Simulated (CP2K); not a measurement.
# A series of single points on N

System: N (P6₃/mmc, 2 atoms in the cell).
Method: Kohn-Sham DFT of a periodic cell, PBE, GTH-PBE with UZH-TZVP basis, no spin polarisation (CP2K 2026.2).

The 6 runs differ only in the geometry, by an even scaling of the cell at fixed fractional positions. The structure derives from a Materials Project entry.

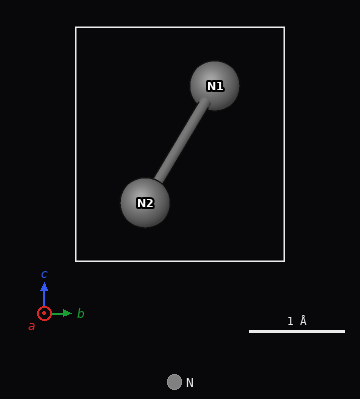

Figure 1. The structure of run 4 (ball-and-stick view of the cell of the calculation, along the a axis; atoms are numbered from 1 in the order of the input).

### Input of run 4
```
&GLOBAL
  PROJECT n_eos
  RUN_TYPE ENERGY_FORCE
  PRINT_LEVEL LOW
&END GLOBAL
&FORCE_EVAL
  METHOD QS
  STRESS_TENSOR ANALYTICAL
  &DFT
    BASIS_SET_FILE_NAME BASIS_MOLOPT_UZH
    POTENTIAL_FILE_NAME POTENTIAL_UZH
    WFN_RESTART_FILE_NAME previous-RESTART.kp
    &MGRID
      CUTOFF 450
      REL_CUTOFF 60
      NGRIDS 4
    &END MGRID
    &QS
      METHOD GPW
      EPS_DEFAULT 1.0E-10
    &END QS
    &KPOINTS
      SCHEME MONKHORST-PACK 12 12 11
      GAMMA_CENTERED T
      SYMMETRY T
      SYMMETRY_BACKEND SPGLIB
    &END KPOINTS
    &SCF
      SCF_GUESS RESTART
      EPS_SCF 1.0E-6
      MAX_SCF 100
      ADDED_MOS 10
      CHOLESKY OFF
      EPS_EIGVAL 1.0E-7
      &DIAGONALIZATION ON
        ALGORITHM STANDARD
      &END DIAGONALIZATION
      &MIXING ON
        METHOD BROYDEN_MIXING
        ALPHA 0.4
        BETA 1.5
        NBUFFER 8
      &END MIXING
      &SMEAR ON
        METHOD FERMI_DIRAC
        ELECTRONIC_TEMPERATURE [K] 580.226
      &END SMEAR
    &END SCF
    &XC
      &XC_FUNCTIONAL PBE
      &END XC_FUNCTIONAL
    &END XC
    &PRINT
      &KPOINTS ON
      &END KPOINTS
      &MULLIKEN ON
      &END MULLIKEN
      &MO ON
        ENERGIES T
        OCCUPATION_NUMBERS T
        &EACH
          QS_SCF 0
        &END EACH
        ADD_LAST NUMERIC
      &END MO
    &END PRINT
  &END DFT
  &SUBSYS
    &CELL
      A 2.5361595317 0.0000000000 0.0000000000
      B -1.2680797659 2.1963785825 0.0000000000
      C 0.0000000000 0.0000000000 2.4622011608
      PERIODIC XYZ
    &END CELL
    &COORD
      N   -0.0000000002 1.4642523884 1.8466508706
      N   1.2680797660 0.7321261941 0.6155502902
    &END COORD
    &KIND N
      BASIS_SET TZVP-MOLOPT-PBE-GTH-q5
      POTENTIAL GTH-PBE-q5
    &END KIND
    &PRINT
      &ATOMIC_COORDINATES ON
      &END ATOMIC_COORDINATES
      &CELL ON
      &END CELL
    &END PRINT
  &END SUBSYS
  &PRINT
    &FORCES ON
    &END FORCES
    &STRESS_TENSOR ON
    &END STRESS_TENSOR
  &END PRINT
&END FORCE_EVAL
```

Command:
```bash
OMP_NUM_THREADS=1 cp2k.psmp -i n_eos.inp -o n_eos.out
```

Run 3 differs from it as follows:
```diff
-      A 2.5361595317 0.0000000000 0.0000000000
-      B -1.2680797659 2.1963785825 0.0000000000
-      C 0.0000000000 0.0000000000 2.4622011608
+      A 2.5025640590 0.0000000000 0.0000000000
+      B -1.2512820295 2.1672840497 0.0000000000
+      C 0.0000000000 0.0000000000 2.4295853846
-      N   -0.0000000002 1.4642523884 1.8466508706
-      N   1.2680797660 0.7321261941 0.6155502902
+      N   -0.0000000001 1.4448560332 1.8221890385
+      N   1.2512820296 0.7224280165 0.6073963462
```

### Results, with one run withheld

```csv
run,volume per atom (Å³),"free energy per atom, from the lowest run given (meV)",pressure (GPa)
1,6.320,58.91,26.56
2,6.454,39.02,20.95
3,6.589,?,?
4,6.858,4.73,6.77
5,6.992,0.75,2.77
6,7.127,0.00,−0.94
```

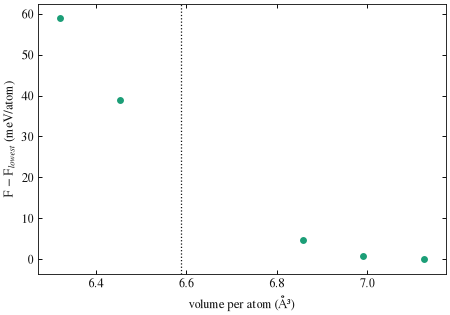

Figure 2. Free energy per atom of the runs given; the dotted line marks run 3.

Estimate the energy of run 3 from the others.

A cubic polynomial in V^(−2/3) (the Birch–Murnaghan form), fitted to the 5 runs given, misses them by at most 0.01 meV per atom. With x = V^(−2/3) − 0.28031 Å⁻², it reads F = 11.216 + 2393 x + 1.2501e+05 x² − 1.5508e+05 x³ (meV per atom). At run 3 it gives 23.51 meV per atom, and the run itself gives 23.61. The slope of the fit gives a pressure −dF/dV of 15.86 GPa there, and the run prints 15.80 GPa. The two needn't agree exactly: the fit is approximate, and the printed stress carries an error of its own. The fit has its minimum at 7.092 Å³ per atom, where V d²F/dV² gives 191 GPa. Cell shape and fractional positions are held, so this is the stiffness under even scaling; the relaxed bulk modulus wasn't computed.

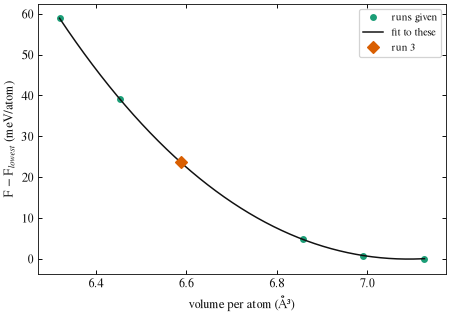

Figure 3. The fit and the withheld run.

### Some lines of the output (run 3)
```
[...]
  Fermi energy:                                                 0.33530051926931
  Total energy:                                               -19.63584225559915
  Total energy (extrapolated to T->0):                        -19.63568766606821
 MO| E(Fermi):            0.335301 a.u.          9.123991 eV
 MO| Band gap:            0.058507 a.u.          1.592052 eV
 MO| Band gap:            0.171798 a.u.          4.674871 eV
 MO| Band gap:            0.223394 a.u.          6.078872 eV
 MO| Band gap:            0.170170 a.u.          4.630558 eV
 MO| Band gap:            0.062154 a.u.          1.691294 eV
 MO| Band gap:            0.180453 a.u.          4.910388 eV
 MO| Band gap:            0.204505 a.u.          5.564869 eV
 MO| Band gap:            0.193869 a.u.          5.275441 eV
 MO| Band gap:            0.053895 a.u.          1.466559 eV
 MO| Band gap:            0.158159 a.u.          4.303720 eV
```

Timing: 6 timed runs behind this (PBE single point; inputs of 2 atoms) took 21 to 23 s of wall time each (median 22 s), on one thread of Arm Neoverse V2. The hosts were shared with other jobs, which can slow a run.
